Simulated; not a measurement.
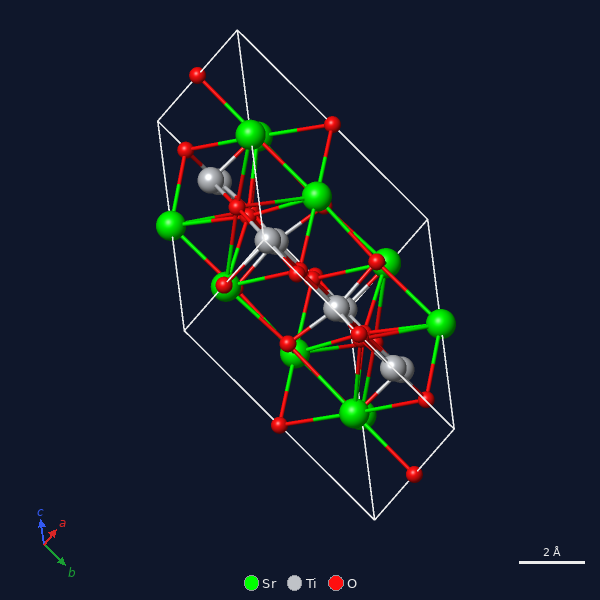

The figure gives a ball-and-stick picture of the atoms, viewed from a general direction. Lines trace the edges of the supercell. The host is SrTiO3, in a cell of 35 sites, and the cell is neutral.

Describe the defect.

Answer. An oxygen vacancy. Around the empty site lie two Ti at about 2.1 Å.

Results below were computed with DFT PBEsol, scalar-relativistic, plane waves, PAW; the settings were a 420 eV plane-wave basis, k-points on a 3×3×3 grid, Gaussian smearing of 0.02 eV, collinear spins.

Does the cell have a net magnetic moment?

Answer. No net moment in this solution.

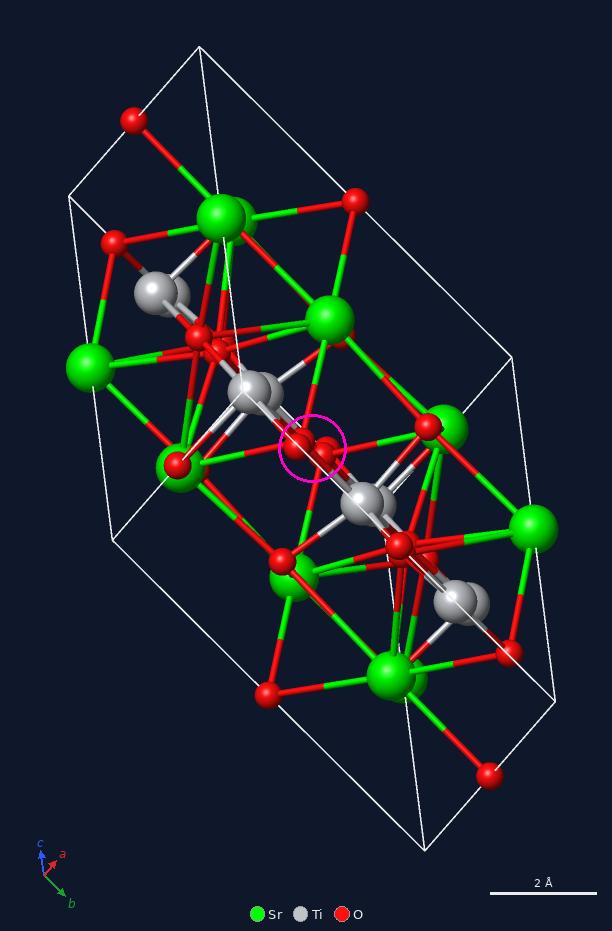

The same cell with a ring at the defect's site.

The atoms were relaxed in the host's cell with DFT PBEsol, scalar-relativistic, plane waves, PAW.

Cost: the PBEsol relaxation behind this (34 atoms in its input) took 12 min (wall time) on 8 threads of Arm Neoverse V1, with a peak memory of 3.5 GiB. The machine was shared with other jobs. The program was a development build.
